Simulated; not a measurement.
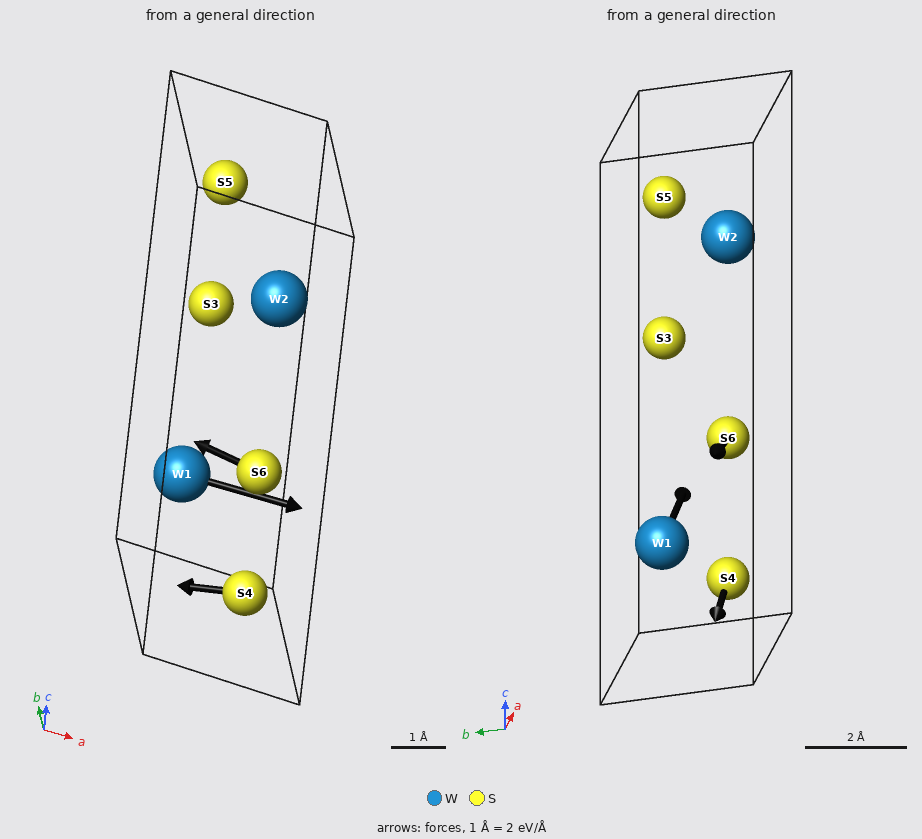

A spheres-only rendering, viewed from two general directions. The edges of the simulation cell are marked. The arrows are the computed forces on the atoms.

System: WS2. Run with an electronic-structure code, DFT PBE+D3(BJ), scalar-relativistic, plane waves, PAW and these settings: E_cut = 420 eV, Brillouin-zone sampling on a 12×12×4 mesh, Gaussian smearing of 0.05 eV, no spin polarisation.

Is the structure at a minimum of the energy?

No. The atoms still feel forces of up to about 3.8 eV/Å, far above a usual threshold of 0.01 to 0.03 eV/Å.

Name the atom under the greatest force.

W1, about 3.8 eV/Å.

Provenance: a structure as deposited in the Crystallography Open Database. The cell was then strained or its atoms displaced on purpose. It went into a calculation with the program.

Run time: the PBE+D3(BJ) single point behind this (6 atoms in its input) took 66 s of wall time on one thread of Intel Xeon Platinum 8259CL (Skylake/Cascade Lake), with a peak memory of 0.8 GiB. The host was shared with other jobs. The program was a development build.
